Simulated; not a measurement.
## Geometry relaxation, with input and output: Si₁₇C₁₆ (part 3 of 5)

Si₁₇C₁₆ (slab, 33 atoms in the cell); DFT PBE, scalar-relativistic, plane waves, PAW, PAW set soft_1, spin-polarised; cutoff 420 eV, 6×6×1 k-mesh, Gaussian smearing of 0.05 eV, collinear spins. The structure derives from an entry of the Crystallography Open Database. The input holds or restrains some coordinates.

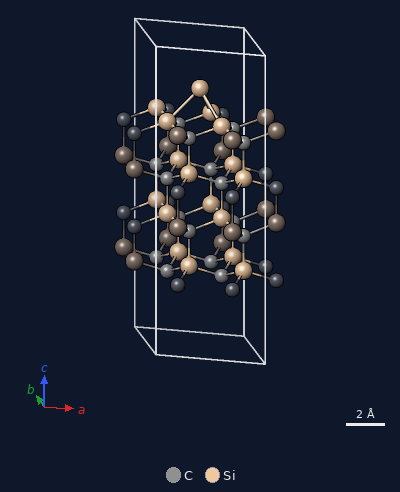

**Figure 1.** The geometry at step 4 of the log (ball-and-stick view of the cell of the calculation, with the vacuum cut short, seen slightly off an axis; neighbours outside the cell are drawn fainter).

Output, continued
```
SCF iter   1: F=—  HF=-14815.295415 eV  |F-HF|=—  |Δ(HF+E_count)|=         —  Δρ=1.94e-3 (↑1.28e-3 ↓1.94e-3)  dr2=1.23e-1  dr2_m=1.02e-2  M=2.028 μB ∫|m|=4.179 μB  β_m=1.20  ethr=8.58e-5  p=0.252 e·Å  D=5.80e-2 V/Å  ΔV_dip=-1.38 eV  dr2_dipole=6.62e-2  V_vac-E_F(+/−)=4.36/5.74 eV  ⟨swp⟩=2.0  Hψ=5272  notcnv=0  defer=381
efield: sawtooth ramp at fractional position 0.8510 (handed on by an earlier solve), width 0.0400; the density the first Hamiltonian is built on has a dipole p = 0.252 e·Å; the dipole correction subtracts the counter field D = 5.80e-2 V/Å, which shifts the + side's vacuum level by -1.38 eV against the − side's; the planar-averaged density in the ramp window peaks in size at 4.4e-7 e/Å³
preconditioner: auto → LDOS  [metal: Δε(μ)=0.015 eV  Ē_g=10.811 eV  σ=0.050 eV  W_gap=0.17  n_scr=92 (ndim 8)  ℏωp=15.2 eV  f_vac=0.472  D(μ)=6.17/eV (n_scr^D=14)]
spin=Collinear: LDOS preconditioning applied to the charge; magnetization (m = ρ↑ − ρ↓) channel mixes plain (no charge-response kernel on spin).
SCF iter   2: F=—  HF=-14815.331382 eV  |F-HF|=—  |Δ(HF+E_count)|=   3.60e-2  Δρ=1.21e-3 (↑7.60e-4 ↓1.21e-3)  dr2=1.93e-1  dr2_m=1.29e-3  M=2.005 μB ∫|m|=4.327 μB  β_m=0.39  ethr=8.58e-5  p=0.247 e·Å  D=5.68e-2 V/Å  ΔV_dip=-1.35 eV  dr2_dipole=1.47e-1  V_vac-E_F(+/−)=4.42/5.77 eV  ⟨swp⟩=2.9  Hψ=1879  notcnv=0  defer=381
density mixer auto → msr1: a metal under ldos (density of states about μ 0.48 of a free-electron gas's, 92 screened modes)
SCF iter   3: F=—  HF=-14815.317060 eV  |F-HF|=—  |Δ(HF+E_count)|=   1.43e-2  Δρ=1.06e-3 (↑6.45e-4 ↓1.06e-3)  dr2=7.01e-2  dr2_m=2.10e-3  M=2.026 μB ∫|m|=4.254 μB  β_m=0.63  ethr=8.58e-5  p=0.239 e·Å  D=5.50e-2 V/Å  ΔV_dip=-1.30 eV  dr2_dipole=5.02e-2  V_vac-E_F(+/−)=4.42/5.72 eV  ⟨swp⟩=2.0  Hψ=1153  notcnv=0  defer=381
SCF iter   4: F=—  HF=-14815.319778 eV  |F-HF|=—  |Δ(HF+E_count)|=   2.72e-3  Δρ=4.66e-4 (↑3.32e-4 ↓4.66e-4)  dr2=5.75e-3  dr2_m=6.48e-4  M=2.052 μB ∫|m|=4.232 μB  β_m=0.60  ethr=5.31e-5  p=0.222 e·Å  D=5.11e-2 V/Å  ΔV_dip=-1.21 eV  dr2_dipole=6.60e-4  V_vac-E_F(+/−)=4.47/5.68 eV  ⟨swp⟩=2.0  Hψ=1608  notcnv=0  defer=381
SCF iter   5: F=—  HF=-14815.322120 eV  |F-HF|=—  |Δ(HF+E_count)|=   2.34e-3  Δρ=2.62e-4 (↑1.68e-4 ↓2.62e-4)  dr2=2.14e-3  dr2_m=1.78e-4  M=2.044 μB ∫|m|=4.281 μB  β_m=0.66  ethr=4.36e-6  p=0.220 e·Å  D=5.06e-2 V/Å  ΔV_dip=-1.20 eV  dr2_dipole=2.89e-5  V_vac-E_F(+/−)=4.48/5.68 eV  ⟨swp⟩=2.7  Hψ=2128  notcnv=0  defer=381
SCF iter   6: F=—  HF=-14815.322819 eV  |F-HF|=—  |Δ(HF+E_count)|=   6.99e-4  Δρ=1.82e-4 (↑8.92e-5 ↓1.82e-4)  dr2=9.56e-4  dr2_m=7.27e-5  M=2.041 μB ∫|m|=4.308 μB  β_m=0.68  ethr=1.62e-6  p=0.219 e·Å  D=5.04e-2 V/Å  ΔV_dip=-1.20 eV  dr2_dipole=3.81e-5  V_vac-E_F(+/−)=4.49/5.69 eV  ⟨swp⟩=2.3  Hψ=1789  notcnv=0  defer=381
SCF iter   7: F=—  HF=-14815.323177 eV  |F-HF|=—  |Δ(HF+E_count)|=   3.58e-4  Δρ=9.78e-5 (↑5.49e-5 ↓9.78e-5)  dr2=3.14e-4  dr2_m=2.87e-5  M=2.038 μB ∫|m|=4.340 μB  β_m=0.72  ethr=7.25e-7  p=0.218 e·Å  D=5.03e-2 V/Å  ΔV_dip=-1.19 eV  dr2_dipole=9.19e-5  V_vac-E_F(+/−)=4.50/5.69 eV  ⟨swp⟩=2.9  Hψ=1838  notcnv=0  defer=381
SCF iter   8: F=—  HF=-14815.323290 eV  |F-HF|=—  |Δ(HF+E_count)|=   1.13e-4  Δρ=6.32e-5 (↑3.47e-5 ↓6.32e-5)  dr2=2.17e-4  dr2_m=1.27e-5  M=2.038 μB ∫|m|=4.361 μB  β_m=0.81  ethr=2.38e-7  p=0.218 e·Å  D=5.01e-2 V/Å  ΔV_dip=-1.19 eV  dr2_dipole=1.27e-4  V_vac-E_F(+/−)=4.50/5.69 eV  ⟨swp⟩=2.9  Hψ=1848  notcnv=0  defer=381
SCF iter   9: F=—  HF=-14815.323324 eV  |F-HF|=—  |Δ(HF+E_count)|=   3.41e-5  Δρ=3.84e-5 (↑1.90e-5 ↓3.84e-5)  dr2=1.77e-4  dr2_m=3.49e-6  M=2.039 μB ∫|m|=4.370 μB  β_m=0.75  ethr=1.64e-7  p=0.217 e·Å  D=5.00e-2 V/Å  ΔV_dip=-1.19 eV  dr2_dipole=1.18e-4  V_vac-E_F(+/−)=4.50/5.69 eV  ⟨swp⟩=2.0  Hψ=1826  notcnv=0  defer=381
SCF iter  10: F=-14815.323275 eV  HF=-14815.323321 eV  |F-HF|=4.65e-5  |Δ(HF+E_count)|=   2.54e-6  Δρ=1.77e-5 (↑1.39e-5 ↓1.77e-5)  dr2=3.27e-5  dr2_m=8.75e-7  M=2.039 μB ∫|m|=4.371 μB  ethr=7.58e-8  p=0.217 e·Å  D=4.99e-2 V/Å  ΔV_dip=-1.18 eV  dr2_dipole=2.00e-5  V_vac-E_F(+/−)=4.50/5.69 eV  ⟨swp⟩=18.0  Hψ=9317  notcnv=0
SCF 2 converged in 10 iterations: F = -14815.323275 eV  dr2 = 3.27e-5
[... from here on the iterations of each SCF are left out, up to the last one ...]
relax step   2: F+E_penalty+E_count = -14815.32327489 eV  Δ(F+E_penalty+E_count) = -4.933e-1 eV  max|allowed force component| = 1.839e0 eV/Å  Δτ_max = 0.1757 Å  (10 SCF iters, dr2 threshold 1.00e-4 eV, accepted)
[... from here on the SCF iterations and repeated set-up lines of each step are left out, up to the last step ...]
SCF 3 converged in 11 iterations: F = -14815.498129 eV  dr2 = 4.95e-5
relax step   3: F+E_penalty+E_count = -14815.49812922 eV  Δ(F+E_penalty+E_count) = -1.749e-1 eV  max|allowed force component| = 3.213e-2 eV/Å  Δτ_max = 0.1941 Å  (11 SCF iters, dr2 threshold 1.00e-4 eV, accepted)
SCF 4 converged in 8 iterations: F = -14815.498200 eV  dr2 = 2.20e-8
relax step   4: F+E_penalty+E_count = -14815.49819970 eV  Δ(F+E_penalty+E_count) = -7.049e-5 eV  max|allowed force component| = 3.141e-2 eV/Å  Δτ_max = 0.0000 Å  (8 SCF iters, accepted)
SCF iter   1: F=—  HF=-14815.498130 eV  |F-HF|=—  |Δ(HF+E_count)|=         —  Δρ=4.95e-5 (↑3.47e-5 ↓4.95e-5)  dr2=1.12e-4  dr2_m=8.87e-6  M=2.011 μB ∫|m|=4.638 μB  β_m=1.20  ethr=7.04e-7  p=0.167 e·Å  D=3.83e-2 V/Å  ΔV_dip=-0.91 eV  dr2_dipole=8.02e-5  V_vac-E_F(+/−)=4.75/5.66 eV  ⟨swp⟩=2.0  Hψ=2419  notcnv=0  defer=46
efield: sawtooth ramp at fractional position 0.8510 (handed on by an earlier solve), width 0.0400; the density the first Hamiltonian is built on has a dipole p = 0.167 e·Å; the dipole correction subtracts the counter field D = 3.83e-2 V/Å, which shifts the + side's vacuum level by -0.91 eV against the − side's; the planar-averaged density in the ramp window peaks in size at 7.2e-7 e/Å³
preconditioner: auto → LDOS  [metal: Δε(μ)=0.021 eV  Ē_g=10.828 eV  σ=0.050 eV  W_gap=0.23  n_scr=92 (ndim 8)  ℏωp=15.2 eV  f_vac=0.469  D(μ)=6.95/eV (n_scr^D=26)]
spin=Collinear: LDOS preconditioning applied to the charge; magnetization (m = ρ↑ − ρ↓) channel mixes plain (no charge-response kernel on spin).
SCF iter   2: F=—  HF=-14815.498172 eV  |F-HF|=—  |Δ(HF+E_count)|=   4.22e-5  Δρ=3.94e-5 (↑1.74e-5 ↓3.94e-5)  dr2=2.92e-4  dr2_m=1.88e-6  M=2.010 μB ∫|m|=4.644 μB  β_m=0.38  ethr=8.45e-8  p=0.166 e·Å  D=3.83e-2 V/Å  ΔV_dip=-0.91 eV  dr2_dipole=2.41e-4  V_vac-E_F(+/−)=4.75/5.66 eV  ⟨swp⟩=2.7  Hψ=2312  notcnv=0  defer=46  recentre
density mixer auto → msr1: a metal under ldos (density of states about μ 0.48 of a free-electron gas's, 92 screened modes)
SCF iter   3: F=—  HF=-14815.498139 eV  |F-HF|=—  |Δ(HF+E_count)|=   3.31e-5  Δρ=3.86e-5 (↑2.62e-5 ↓3.86e-5)  dr2=7.66e-5  dr2_m=5.54e-6  M=2.011 μB ∫|m|=4.638 μB  β_m=0.57  ethr=8.45e-8  p=0.166 e·Å  D=3.83e-2 V/Å  ΔV_dip=-0.91 eV  dr2_dipole=6.03e-5  V_vac-E_F(+/−)=4.75/5.66 eV  ⟨swp⟩=2.0  Hψ=1588  notcnv=0  defer=46
SCF iter   4: F=—  HF=-14815.498254 eV  |F-HF|=—  |Δ(HF+E_count)|=   1.15e-4  Δρ=2.19e-5 (↑1.41e-5 ↓2.19e-5)  dr2=3.58e-5  dr2_m=1.45e-6  M=2.011 μB ∫|m|=4.639 μB  β_m=0.56  ethr=5.80e-8  p=0.166 e·Å  D=3.82e-2 V/Å  ΔV_dip=-0.91 eV  dr2_dipole=2.79e-5  V_vac-E_F(+/−)=4.75/5.66 eV  ⟨swp⟩=2.0  Hψ=1264  notcnv=0  defer=46
SCF iter   5: F=—  HF=-14815.498257 eV  |F-HF|=—  |Δ(HF+E_count)|=   3.35e-6  Δρ=1.18e-5 (↑8.13e-6 ↓1.18e-5)  dr2=8.92e-6  dr2_m=4.61e-7  M=2.011 μB ∫|m|=4.638 μB  β_m=0.61  ethr=2.71e-8  p=0.166 e·Å  D=3.82e-2 V/Å  ΔV_dip=-0.91 eV  dr2_dipole=6.97e-6  V_vac-E_F(+/−)=4.75/5.66 eV  ⟨swp⟩=2.0  Hψ=1509  notcnv=0  defer=46
SCF iter   6: F=—  HF=-14815.498259 eV  |F-HF|=—  |Δ(HF+E_count)|=   1.83e-6  Δρ=6.85e-6 (↑4.00e-6 ↓6.85e-6)  dr2=3.32e-6  dr2_m=1.33e-7  M=2.011 μB ∫|m|=4.639 μB  β_m=0.71  ethr=6.76e-9  p=0.166 e·Å  D=3.82e-2 V/Å  ΔV_dip=-0.91 eV  dr2_dipole=2.49e-6  V_vac-E_F(+/−)=4.75/5.66 eV  ⟨swp⟩=2.0  Hψ=1556  notcnv=0  defer=46
SCF iter   7: F=—  HF=-14815.498259 eV  |F-HF|=—  |Δ(HF+E_count)|=   2.93e-7  Δρ=3.15e-6 (↑1.82e-6 ↓3.15e-6)  dr2=7.92e-7  dr2_m=2.66e-8  M=2.011 μB ∫|m|=4.639 μB  β_m=0.85  ethr=2.51e-9  p=0.166 e·Å  D=3.81e-2 V/Å  ΔV_dip=-0.90 eV  dr2_dipole=5.53e-7  V_vac-E_F(+/−)=4.75/5.66 eV  ⟨swp⟩=2.1  Hψ=1566  notcnv=0  defer=46
SCF iter   8: F=—  HF=-14815.498259 eV  |F-HF|=—  |Δ(HF+E_count)|=   1.51e-7  Δρ=1.16e-6 (↑8.40e-7 ↓1.16e-6)  dr2=1.40e-7  dr2_m=3.80e-9  M=2.011 μB ∫|m|=4.639 μB  β_m=0.90  ethr=6.00e-10  p=0.166 e·Å  D=3.81e-2 V/Å  ΔV_dip=-0.90 eV  dr2_dipole=7.59e-8  V_vac-E_F(+/−)=4.75/5.66 eV  ⟨swp⟩=2.1  Hψ=1633  notcnv=0  defer=46
SCF iter   9: F=-14815.498259 eV  HF=-14815.498259 eV  |F-HF|=4.00e-8  |Δ(HF+E_count)|=   4.06e-8  Δρ=5.55e-7 (↑4.72e-7 ↓5.55e-7)  dr2=3.85e-8  dr2_m=4.97e-10  M=2.011 μB ∫|m|=4.639 μB  ethr=7.58e-11  p=0.166 e·Å  D=3.81e-2 V/Å  ΔV_dip=-0.90 eV  dr2_dipole=1.78e-8  V_vac-E_F(+/−)=4.75/5.66 eV  ⟨swp⟩=11.8  Hψ=6860  notcnv=0
SCF 5 converged in 9 iterations: F = -14815.498259 eV  dr2 = 3.85e-8
relax step   5: F+E_penalty+E_count = -14815.49825913 eV  Δ(F+E_penalty+E_count) = -5.943e-5 eV  max|allowed force component| = 3.804e-3 eV/Å  Δτ_max = 0.0043 Å  (9 SCF iters, accepted)
```

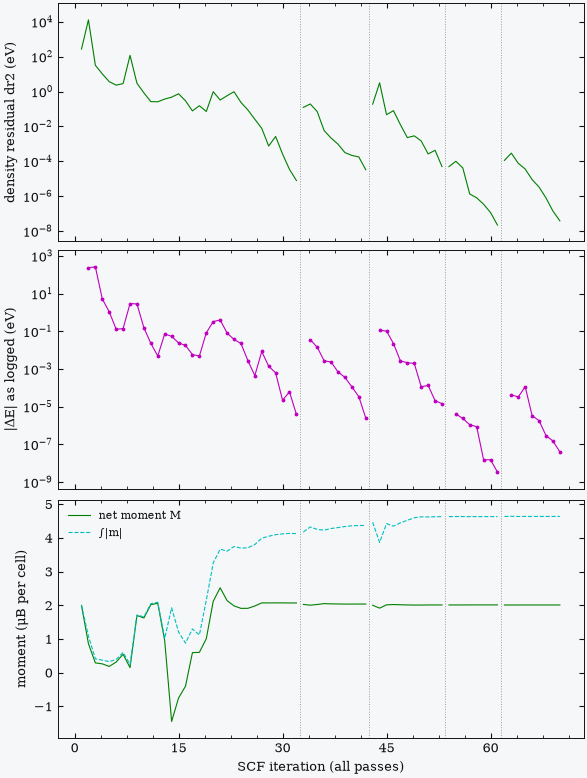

**Figure 2.** Convergence of the self-consistent field: density residual dr2, size of the energy change and magnetic moment against the SCF iteration. The dotted lines part the SCF passes of the relaxation: geometry steps, rejected trials and re-solves on a re-selected basis. The 5 passes take 8 to 32 iterations each, 70 in all. The net moment starts and ends at 2.0 μB per cell, with excursions between −1.4 and 2.5 on the way.

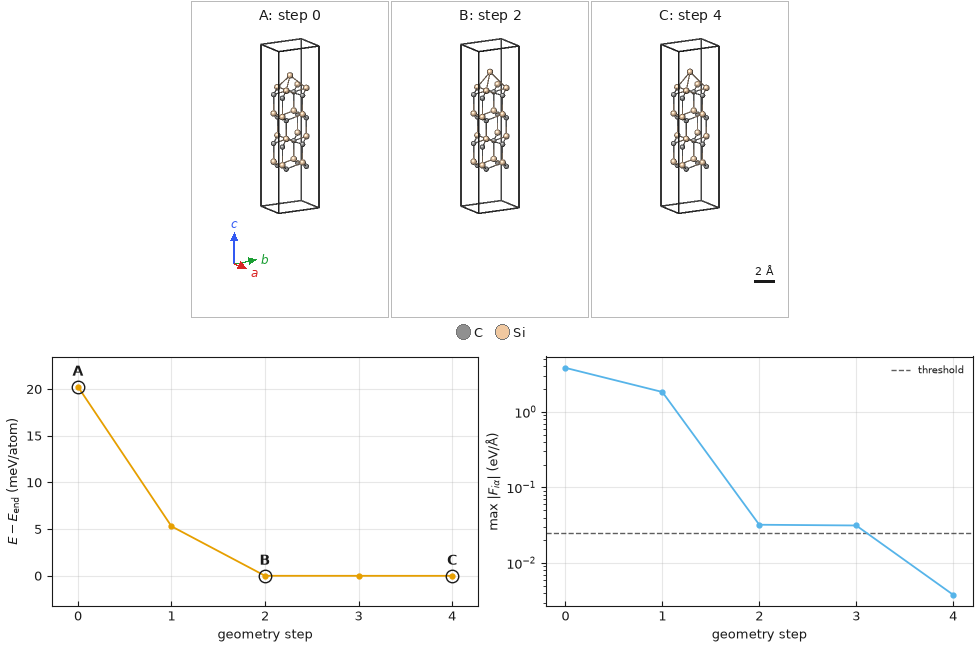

**Figure 3.** Frames of the restrained relaxation (ball-and-stick view of the cell of the calculation, with the vacuum cut short (origin shifted), seen slightly off an axis) above the curves, on which the letters mark them (the first geometry is step 0 here and step 1 in the log).

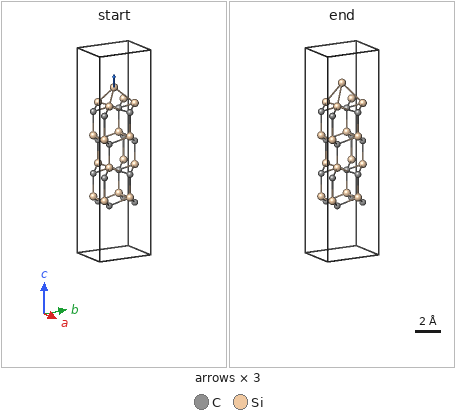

**Figure 4.** Before (left) and after (right) the restrained relaxation, at one scale (ball-and-stick view of the cell of the calculation, with the vacuum cut short (origin shifted), seen slightly off an axis). The blue arrows give the displacements, magnified 3 times. The atom that moves furthest is Si33 (0.37 Å). C stays in place. The cell stays as it was. Among the contacts that change: Si29–Si33 2.255 → 2.501 Å. Among the angles that change: Si29–Si33–Si31 86.6° → 76.4°, C27–Si31–Si33 160.0° → 153.2°, C25–Si31–Si33 78.9° → 82.6°. Over 4 geometry steps the energy falls by 20.3 meV per atom. Largest force component left free by the constraints: 3.8 eV/Å at the start, 0.0038 eV/Å at the end. (Atoms are counted from 1 in the order of the input.)

```
SCF converged after 9 iterations
Magnetization: 2.0113 μB (67.0056 up, 64.9944 down)
Absolute magnetization: 4.6472 μB (∫|ρ↑−ρ↓|, with the PAW one-centre terms)
Spin contamination: 1.3355 ħ² per cell (⟨S²⟩ above its minimum at these occupations)
Per-site moments (μB) at R_I (Å): [(0.39249794449343633, 0.7808684090772248), (-0.41051752188133367, 0.7808684090772243), (0.39249794449343645, 0.7808684090772248), (0.3924979444934367, 0.7808684090772249), (0.0015268371637486271, 0.7808684090772249), (0.0015268371637486016, 0.7808684090772248), (0.00501240197650157, 0.7808684090772248), (0.0015268371637485528, 0.7808684090772243), (0.021445538465602047, 0.7808684090772248), (0.02144553846560206, 0.7808684090772247), (0.06562704541845395, 0.7808684090772247), (0.021445538465602, 0.7808684090772241), (0.003023300463988563, 0.7808684090772247), (0.0026341490286878448, 0.7808684090772241), (0.003023300463988589, 0.7808684090772247), (0.003023300463988576, 0.7808684090772247), (0.00870592164216, 0.7759472837639851), (0.0023264814650481944, 0.7759472837639847), (0.008705921642160013, 0.7759472837639851), (0.008705921642160016, 0.7759472837639853), (0.003642378669319804, 0.7759472837639853), (0.0036423786693198833, 0.7759472837639851), (0.00037754022778616937, 0.7759472837639851), (0.0036423786693198226, 0.7759472837639847), (0.00889315931540346, 0.7726198371872001), (0.00889315931540345, 0.7726198371872), (0.0007794529448887057, 0.7726198371872), (0.008893159315403411, 0.7726198371871994), (-0.0027948543138233478, 0.7726198371872), (0.09035556147697593, 0.7726198371871994), (-0.0027948543138233894, 0.7726198371872), (-0.002794854313823362, 0.7726198371872), (-0.1384602401337851, 1.0316757663598863)]
Free energy (F): -14815.498259 eV
Harris-Foulkes:  -14815.498259 eV  (|F-HF|=4.00e-8)
Internal energy: -14815.489503 eV  (E = F + TS)
E sigma→0 (E₀):  -14815.493881 eV
Entropy (-TS):   -0.008756 eV (-0.265 meV/atom)
Fermi energy:    1.786599 eV
Dipole field:    D = 0.038023 V/Å  (p = 0.165169 e·Å, saw-weighted, corrected)
Work function:   Φ+ = 4.7548 eV   Φ− = 5.6573 eV
Levels:          The Fermi level and band energies are counted from a zero that moves with the ramp; work functions are not
--- Per-component energies (eV) ---
  E_band       = -642.836454
  E_kinetic    = 2132.812224
  E_local      = -60326.609608  (includes V_loc(G=0)·N_el)
  E_nonlocal   = 747.722534
  E_hartree    = 29355.980708
  E_xc         = -1729.831202
  E_vxc        = -1763.169743  (∫ρ·V_xc dr)
  E_paw        = -10294.188044  (= ΣΔE_a)
  E_vpaw       = -148.073921  (= ΣTr[D̂ρ^β])
  E_aug_tail   = 0.000888  (compensation charges beyond the density's cutoff)
  E_efield     = 0.003140  (sawtooth field / dipole correction)
  E_vefield    = 2.510093  (∫n·V_field dr)
  E_ewald      = 25298.619857
  E_smearing   = -0.008756  (= −TS)
  E_closure    = -0.000000  (closes the sum)
  Σ components = -14815.498259   (vs F -14815.498259, Δ=0.00e0)
```

Run time: the PBE relaxation behind this (33 atoms in its input) took 3.1 min of wall time on 4 threads of Arm Neoverse V2, with a peak memory of 2.2 GiB. The command was `dft run input.yaml --threads 4 --pin off --max-ram 12288MiB --backend cpu --events-out ev --progress --plain --runs-dir out`. The host was shared with other jobs. The program was a development build.
